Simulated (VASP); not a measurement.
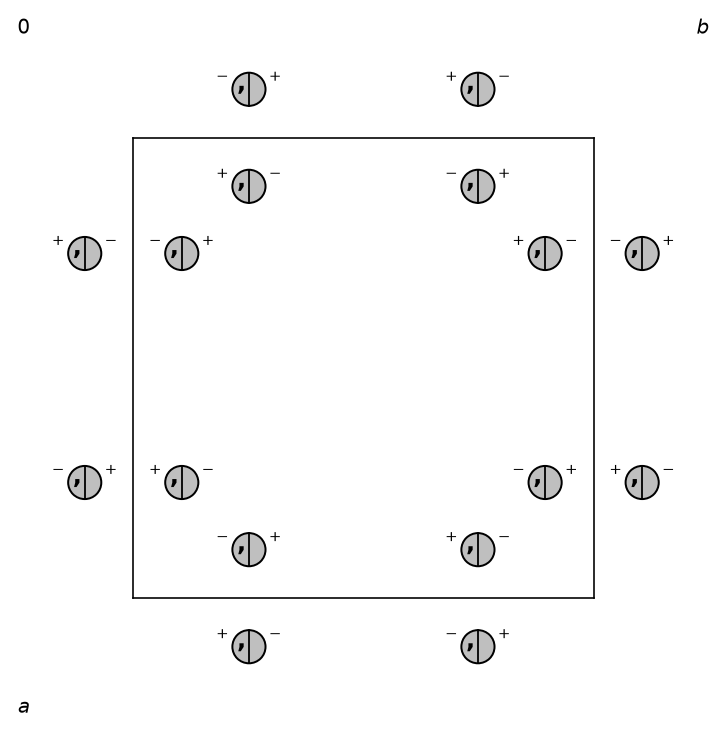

General positions of a space group, projected down c, computed from the operations of a computed or model structure of composition ZrTiN2.

A circle is a general position, a comma marks the mirror image, + and − with a fraction give the height (along the projection axis: ½+ is ½ plus the coordinate, − is its negative), and a split circle stands for two positions above each other.

**Give the Hermann–Mauguin symbol and number.**

P4/mmm, No. 123; primitive tetragonal, point group 4/mmm, 16 general positions a cell.

**Write the general positions (in any order).**

x, y, z
−x, −y, −z
−y, x, z
y, −x, −z
−x, −y, z
x, y, −z
y, −x, z
−y, x, −z
x, −y, −z
−x, y, z
−y, −x, −z
y, x, z
−x, y, −z
x, −y, z
y, x, −z
−y, −x, z

Time and hardware: the PBE single point behind this (4 atoms in its input) took 2.2 min of wall time on one MPI rank of AMD EPYC 7R43 (Zen 3). Launch command: `mpirun -np 1 vasp_std > vasp.out`. The host was shared with other jobs.
